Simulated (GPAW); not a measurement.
# TaS2 (P-3m1) in GPAW: notebook

Runs on TaS2. Level: PBE. Tasks: single point.

Everything below comes from runs of GPAW 26.7.0. Logs are shortened: lines on timing, memory, paths and dates and some standing lists are left out, and cuts for length are marked. The log counts tension as positive stress, the text compression.

### Step 1. The structure

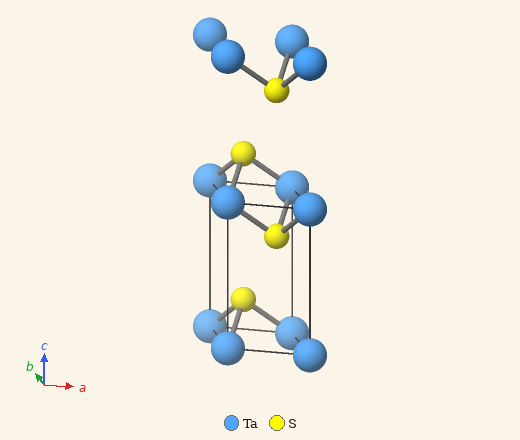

The structure, seen slightly off an axis (tantalum blue, sulfur yellow).

### Step 2. Single point, PBE

run.py reads:

```python
from ase import Atoms
from ase.dft.bandgap import bandgap
from ase.io import write
from ase.units import GPa
from gpaw import GPAW, PW

atoms = Atoms(['Ta', 'S', 'S'],
              cell=[[3.35, 0.0, 0.0],
                    [-1.675, 2.9011851027, 0.0],
                    [0.0, 0.0, 5.86]],
              scaled_positions=[[0.0, 0.0, 0.0],
                                [0.6666666667, 0.3333333333, 0.75],
                                [0.3333333333, 0.6666666667, 0.25]],
              pbc=True)

calc = GPAW(mode=PW(600),
            xc='PBE',
            kpts={'size': (9, 9, 5), 'gamma': True},
            occupations={'name': 'methfessel-paxton', 'order': 0, 'width': 0.016},
            nbands=25,
            convergence={'density': 1e-05, 'energy': 1e-05},
            maxiter=150,
            txt='gpaw.txt')
atoms.calc = calc
energy = atoms.get_potential_energy()
forces = atoms.get_forces()
stress = atoms.get_stress()
calc.write('gs.gpw')
write('result.traj', atoms)
print(f'Energy: {energy:.6f} eV')
print('Forces (eV/A):')
print(forces.round(4))
print('Stress (GPa):', (stress / GPa).round(3))
print('Fermi level:', round(calc.get_fermi_level(), 4), 'eV')
print(f'Gap: {bandgap(calc)[0]:.4f} eV, direct: {bandgap(calc, direct=True)[0]:.4f} eV')
```

Potentials or basis: GPAW PAW data sets (gpaw-data 1.2.1), pw.

On the command line:

```bash
> OMP_NUM_THREADS=1 python run.py
```

gpaw.txt:

```text
__  _  _
 | _ |_)|_||  |
 |__||  | ||/\| - 26.7.0

Input parameters:
  mode=PW(ecut=600.0),
  convergence={'density': 1e-05, 'energy': 1e-05},
  kpts=MonkhorstPack(size=(9, 9, 5), gamma=True),
  maxiter=150,
  nbands=25,
  occupations=Occupations(name='methfessel-paxton', order=0, width=0.016),
  xc=XC(name='PBE')

Diagonalizing LCAO Hamiltonian
Converting LCAO to pw mode

            S

         S

       Ta

Atoms  # Å, Bohr magnetons
|   | symbol |         x |        y |        z |    initial magnetic moments |
|---|--------|-----------|----------|----------|-----------------------------|
| 0 |     Ta |  0.000000 | 0.000000 | 0.000000 | ( 0.0000,  0.0000,  0.0000) |
| 1 |      S |  1.675000 | 0.967062 | 4.395000 | ( 0.0000,  0.0000,  0.0000) |
| 2 |      S | -0.000000 | 1.934123 | 1.465000 | ( 0.0000,  0.0000,  0.0000) |

Unit cell  # Å
| periodic |         x |        y |        z |  lengths |     angles |
|----------|-----------|----------|----------|----------|------------|
|      yes |  3.350000 | 0.000000 | 0.000000 | 3.350000 |  90.000000 |
|      yes | -1.675000 | 2.901185 | 0.000000 | 3.350000 |  90.000000 |
|      yes |  0.000000 | 0.000000 | 5.860000 | 5.860000 | 120.000000 |

Number of symmetries: 12
Symmetry operations  # r_c * U_cc + t_c -> r_c
|    | kind |            matrix            |
|----|------|------------------------------|
|  0 |  σ   |  1, 1, 0,  0,-1, 0,  0, 0, 1 |
|  1 |  S6  |  1, 1, 0, -1, 0, 0,  0, 0,-1 |
|  2 |  E   |  1, 0, 0,  0, 1, 0,  0, 0, 1 |
|  3 |  C2  |  1, 0, 0, -1,-1, 0,  0, 0,-1 |
|  4 |  C2  |  0, 1, 0,  1, 0, 0,  0, 0,-1 |
|  5 |  C3  |  0, 1, 0, -1,-1, 0,  0, 0, 1 |
|  6 |  S6  |  0,-1, 0,  1, 1, 0,  0, 0,-1 |
|  7 |  σ   |  0,-1, 0, -1, 0, 0,  0, 0, 1 |
|  8 |  σ   | -1, 0, 0,  1, 1, 0,  0, 0, 1 |
|  9 |  i   | -1, 0, 0,  0,-1, 0,  0, 0,-1 |
| 10 |  C3  | -1,-1, 0,  1, 0, 0,  0, 0, 1 |
| 11 |  C2  | -1,-1, 0,  0, 1, 0,  0, 0,-1 |

BZ-sampling:
  Number of BZ points: 405
  Number of IBZ points: 50

  Monkhorst-Pack size: [9, 9, 5]
  Monkhorst-Pack shift: [0, 0, 0]

K-points  # in reciprocal-cell coordinates
|     |                                coordinates |     weight |
|-----|--------------------------------------------|------------|
|   0 | (  0.00000000,   0.00000000,   0.00000000) | 0.00246914 |
|   1 | (  0.00000000,   0.00000000,   0.20000000) | 0.00493827 |
|   2 | (  0.00000000,   0.00000000,   0.40000000) | 0.00493827 |
|   3 | (  0.11111111,   0.00000000,  -0.40000000) | 0.01481481 |
|   4 | (  0.11111111,   0.00000000,  -0.20000000) | 0.01481481 |
|   5 | (  0.11111111,   0.00000000,   0.00000000) | 0.01481481 |
|   6 | (  0.11111111,   0.00000000,   0.20000000) | 0.01481481 |
|   7 | (  0.11111111,   0.00000000,   0.40000000) | 0.01481481 |
|   8 | (  0.22222222,  -0.11111111,   0.00000000) | 0.01481481 |
|   9 | (  0.22222222,  -0.11111111,   0.20000000) | 0.02962963 |
| ... |                                            |            |
|  49 | (  0.44444444,   0.44444444,   0.40000000) | 0.02962963 |

Plane wave coefficients: 1931
Cutoff: 600.0 eV

Spin-components: 1 (collinear spins)
Bands:           25
Projectors:      16
Spin-degeneracy: 2
Datatype:        complex128

Parallelization:
  kpt:    1
  domain: 1
  band:   1

Density:
  Valence electrons: 25.0
  Components: 1
  Grid points: [20 20 35]
  Charge: 0.0  # |e|

Potential:
  Grid points: [20 20 35]

species:
  Ta:
    name:    Tantalum
    Z:       73.0
    valence: 13
    core:    60
    charge:  0.0  # [|e|]
    compensation charges:
      type: gauss
      rc: 0.42  # [Å]
      lmax: 2
    cutoffs:
      filter: 2.36  # [Å]
      core: 3.45  # [Å]
    projectors
    | kind |    occ | energy [eV] | rcut [Å] |
    |------|--------|-------------|----------|
    |   5s |  2.000 |     -72.790 |    1.365 |
    |   6s |  2.000 |      -5.429 |    1.365 |
    |   5p |  6.000 |     -39.427 |    1.349 |
    |   6p |  0.000 |      -1.396 |    1.349 |
    |   5d |  3.000 |      -3.603 |    1.307 |
    |    d |        |      23.609 |    1.307 |

    Using partial waves for Ta as LCAO basis

  S:
    name:    Sulfur
    Z:       16.0
    valence: 6
    core:    10
    charge:  0.0  # [|e|]
    compensation charges:
      type: gauss
      rc: 0.24  # [Å]
      lmax: 2
    cutoffs:
      filter: 1.77  # [Å]
      core: 1.66  # [Å]
    projectors
    | kind |    occ | energy [eV] | rcut [Å] |
    |------|--------|-------------|----------|
    |   3s |  2.000 |     -17.254 |    0.974 |
    |   3p |  4.000 |      -7.008 |    0.979 |
    |    s |        |       9.957 |    0.974 |
    |    p |        |      20.203 |    0.979 |
    |    d |        |       0.000 |    0.900 |

    Using partial waves for S as LCAO basis

Reference energy: -445887.681196  # eV

eigensolver:
  PPCG
  Converge bands: occupied
  niter=2

density mixing:
  MSR1-Mixer
  Pratt-step length: 0.05
  Maximum mixing coefficient: 0.75
  Old densities: 10
  SVD Regularization: 0.005
  Good broyden scale: 1.0
  Trust region scale: 1.0
  Backstep threshold: 4.0
  History deletion threshold: 6.0
  Fourier metric: weight=20.0, sigma=0.015

occupation numbers:
  Methfessel-Paxton:
    width: 0.0160  # eV
    order: 0

poisson solver:
  ecut: 4800.0  # eV

xc functional:
  name: PBE with 2 nearest neighbor stencil

convergence criteria:
- Maximum integral of absolute [dens]ity change: 1e-05 electrons / valence electron
- Maximum [total energy] change in last 3 cyles: 1e-05 eV / valence electron
- Maximum integral of absolute [eigenst]ate change: 4e-08 eV^2 / valence electron
maximum number of iterations: 150

SCF iterations
|iter     | |      energy | eigst |  dens |
|---------|-|-------------|-------|-------|
|iter:   1| |  -21.551748 | +0.24 |       |
|iter:   2| |  -21.448332 | -1.76 | -1.11 |
|iter:   3| |  -21.042434 | -1.53 | -1.16 |
|iter:   4| |  -21.038078 | -2.68 | -1.63 |
|iter:   5| |  -21.028902 | -3.32 | -1.84 |
|iter:   6| |  -21.027959 | -3.76 | -2.09 |
|iter:   7| |  -21.027960 | -5.64 | -3.18 |
|iter:   8| |  -21.027962c| -6.68 | -3.68 |
|iter:   9| |  -21.027962c| -8.05c| -4.45 |
|iter:  10| |  -21.027962c| -8.87c| -5.30c|

Converged in 10 steps
Energy contributions relative to reference atoms: (reference = -445887.681196)

Energy contributions:
  Kinetic:          30.763012
  Coulomb:         -31.034164
  Zero:             -0.025511
  External:          0.000000
  Xc:              -20.731103
  Entropy:          -0.000391
  Spinorbit:         0.000000
  ----------------------------
  Free energy:     -21.028158
  Extrapolated:    -21.027962

dipole moment: (-6.014753, -10.417859, -21.042660)  # |e|*Ang

Fermi level: 8.045
Eigenvalues  # (at kpt = [0.000, 0.000, 0.000])
| band index |      eig [eV] | occ [0-2] |
|------------|---------------|-----------|
|          0 |       -60.559 |     2.000 |
|        ... |               |           |
|          4 |        -7.099 |     2.000 |
|          5 |        -5.031 |     2.000 |
|          6 |         1.084 |     2.000 |
|          7 |         3.796 |     2.000 |
|          8 |         3.796 |     2.000 |
|          9 |         6.705 |     2.000 |
[... 8 lines left out ...]
|         18 |        13.637 |     0.000 |
|         19 |        16.963 |     0.000 |
|        ... |               |           |
|         24 |        21.924 |     0.000 |

No gap
No difference between direct/indirect transitions

Forces  # eV/Ang
|        x |       y |        z |
|----------|---------|----------|
| -0.00000 | 0.00000 |  0.00000 |  # Ta   0
|  0.00000 | 0.00000 | -1.30058 |  # S    1
| -0.00000 | 0.00000 |  1.30058 |  # S    2

Stress tensor  # eV/Ang^3
|         x |         y |         z |
|-----------|-----------|-----------|
| -0.048530 |  0.000000 |  0.000000 |
|  0.000000 | -0.048530 |  0.000000 |
|  0.000000 |  0.000000 | -0.080144 |

# Writing to gs.gpw (mode='')
```

It took 40 s on 1 thread of Arm Neoverse V1, shared host; peak memory 0.2 GiB.

Results:

| Item | Value |
| --- | --- |
| Free energy | -21.0282 eV |
| Pressure | 9.5 GPa |
| Largest force | 1.301 eV/Å |
| Band gap on the k mesh | none (metal or under the smearing width) |

Forces on the atoms (eV/Å):
```
Ta   0.000  0.000  0.000
S    0.000  0.000 -1.301
S    0.000  0.000  1.301
```

Levels at points of the mesh, in eV from the Fermi level:
| k point | band 10 | band 11 | band 12 | band 13 | band 14 | band 15 | band 16 | band 17 |
| --- | --- | --- | --- | --- | --- | --- | --- | --- |
| (0.00, 0.00, 0.00) | -1.34 | -0.80 | -0.80 | 0.02 | 0.02 | 0.28 | 4.09 | 4.09 |

Caveat: this functional lacks dispersion, which binds the layers, so pressure and spacing across them come out too large; an odd number of electrons without spin polarisation forces a metal; a magnetic or distorted state may lie lower. Spin-orbit coupling is left out, which matters for the levels of Ta.

### Step 3. Single point, PBE

Edit run.py of step 2 so:

```diff
@@ -3,4 +3,5 @@
 from ase.io import write
-from ase.units import GPa
+from ase.units import Bohr, GPa
 from gpaw import GPAW, PW
+from gpaw.elf import elf_from_dft_calculation
 
@@ -18,3 +19,3 @@
             kpts={'size': (9, 9, 5), 'gamma': True},
-            occupations={'name': 'methfessel-paxton', 'order': 0, 'width': 0.016},
+            occupations={'name': 'methfessel-paxton', 'order': 0, 'width': 0.017},
             nbands=25,
@@ -35 +36,6 @@
 print(f'Gap: {bandgap(calc)[0]:.4f} eV, direct: {bandgap(calc, direct=True)[0]:.4f} eV')
+
+# fields on the real-space grid
+write('density.cube', atoms, data=calc.get_pseudo_density() * Bohr**3)
+write('potential.cube', atoms, data=calc.get_electrostatic_potential())
+write('elf.cube', atoms, data=elf_from_dft_calculation(calc).data)
```

Potentials or basis: GPAW PAW data sets (gpaw-data 1.2.1), pw.

On the command line:

```bash
> OMP_NUM_THREADS=1 python run.py
```

gpaw.txt:

```text
__  _  _
 | _ |_)|_||  |
 |__||  | ||/\| - 26.7.0

Input parameters:
  mode=PW(ecut=600.0),
  convergence={'density': 1e-05, 'energy': 1e-05},
  kpts=MonkhorstPack(size=(9, 9, 5), gamma=True),
  maxiter=150,
  nbands=25,
  occupations=Occupations(name='methfessel-paxton', order=0, width=0.017),
  xc=XC(name='PBE')

Diagonalizing LCAO Hamiltonian
Converting LCAO to pw mode

            S

         S

       Ta

Atoms  # Å, Bohr magnetons
|   | symbol |         x |        y |        z |    initial magnetic moments |
|---|--------|-----------|----------|----------|-----------------------------|
| 0 |     Ta |  0.000000 | 0.000000 | 0.000000 | ( 0.0000,  0.0000,  0.0000) |
| 1 |      S |  1.675000 | 0.967062 | 4.395000 | ( 0.0000,  0.0000,  0.0000) |
| 2 |      S | -0.000000 | 1.934123 | 1.465000 | ( 0.0000,  0.0000,  0.0000) |

Unit cell  # Å
| periodic |         x |        y |        z |  lengths |     angles |
|----------|-----------|----------|----------|----------|------------|
|      yes |  3.350000 | 0.000000 | 0.000000 | 3.350000 |  90.000000 |
[... 169 lines left out ...]
Energy contributions:
  Kinetic:          30.763091
  Coulomb:         -31.034138
  Zero:             -0.025520
  External:          0.000000
  Xc:              -20.731185
  Entropy:          -0.000431
  Spinorbit:         0.000000
  ----------------------------
  Free energy:     -21.028183
  Extrapolated:    -21.027968

dipole moment: (-6.014749, -10.417851, -21.042644)  # |e|*Ang

Fermi level: 8.046
Eigenvalues  # (at kpt = [0.000, 0.000, 0.000])
| band index |      eig [eV] | occ [0-2] |
|------------|---------------|-----------|
|          0 |       -60.559 |     2.000 |
|        ... |               |           |
|          4 |        -7.099 |     2.000 |
|          5 |        -5.031 |     2.000 |
|          6 |         1.084 |     2.000 |
|          7 |         3.796 |     2.000 |
|          8 |         3.796 |     2.000 |
|          9 |         6.705 |     2.000 |
[... 8 lines left out ...]
|         18 |        13.637 |     0.000 |
|         19 |        16.963 |     0.000 |
|        ... |               |           |
|         24 |        21.924 |     0.000 |

No gap
No difference between direct/indirect transitions

Forces  # eV/Ang
|        x |        y |        z |
|----------|----------|----------|
|  0.00000 |  0.00000 |  0.00000 |  # Ta   0
|  0.00000 |  0.00000 | -1.30014 |  # S    1
| -0.00000 | -0.00000 |  1.30014 |  # S    2

Stress tensor  # eV/Ang^3
|         x |         y |         z |
|-----------|-----------|-----------|
| -0.048539 |  0.000000 |  0.000000 |
|  0.000000 | -0.048539 |  0.000000 |
|  0.000000 |  0.000000 | -0.080122 |

# Writing to gs.gpw (mode='')
```

stdout:

```text
Energy: -21.027968 eV
Forces (eV/A):
[[ 0.      0.      0.    ]
 [ 0.      0.     -1.3001]
 [-0.     -0.      1.3001]]
Stress (GPa): [ -7.777  -7.777 -12.837   0.      0.      0.   ]
Fermi level: 8.0456 eV
Gap: 0.0000 eV, direct: 0.0000 eV
```

Run time: 41 s. Hardware: 1 thread of Arm Neoverse V1, shared host; peak memory 0.2 GiB.

What came out:

```yaml
Free_energy: -21.0282 eV
Pressure: 9.5 GPa
Largest_force: 1.300 eV/Å
Band_gap_on_the_k_mesh: none (metal or under the smearing width)
```

Forces on the atoms (eV/Å):
```
Ta   0.000  0.000  0.000
S    0.000  0.000 -1.300
S    0.000  0.000  1.300
```

Stress tensor (GPa, compression positive):
```
 7.78  0.00  0.00
 0.00  7.78  0.00
 0.00  0.00 12.84
```

Levels at points of the mesh, in eV from the Fermi level:
| k point | band 10 | band 11 | band 12 | band 13 | band 14 | band 15 | band 16 | band 17 |
| --- | --- | --- | --- | --- | --- | --- | --- | --- |
| (0.00, 0.00, 0.00) | -1.34 | -0.80 | -0.80 | 0.02 | 0.02 | 0.28 | 4.09 | 4.09 |

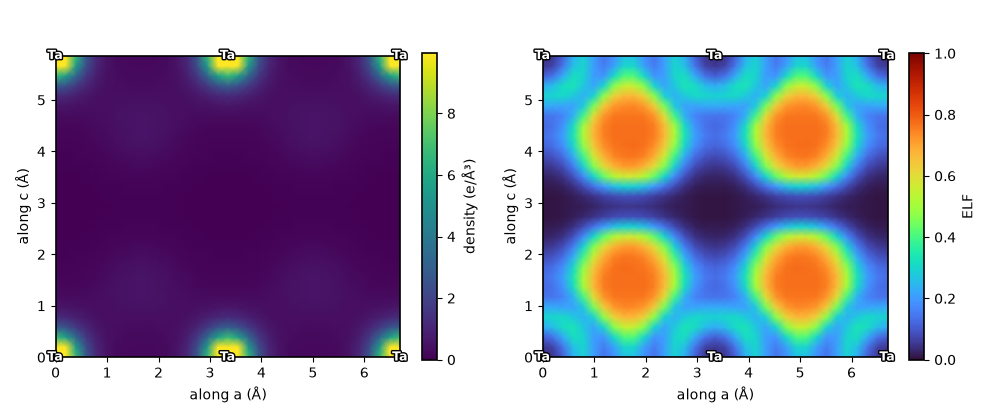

Density (left) and ELF (right) in the ac plane at y = 0.000 (fractional), which holds Ta. Only atoms in the plane are labelled; the density scale stops at 9.95 e/Å³. Both are smooth PAW fields of the valence electrons: close to the nuclei they are not physical.

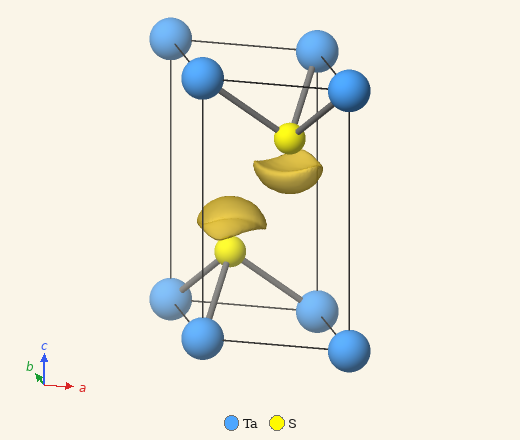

Surface of ELF = 0.85, just under the lower of the main maxima, in one cell; it is cut at the cell's faces.

The highest ELF values outside the cores: 0.92 beside S, off the lines to its neighbours, 0.9 Å from S.

Caveat: this functional lacks dispersion, which binds the layers, so pressure and spacing across them come out too large; an odd number of electrons without spin polarisation forces a metal; a magnetic or distorted state may lie lower. The run has no spin-orbit coupling, so splittings on Ta are missing.
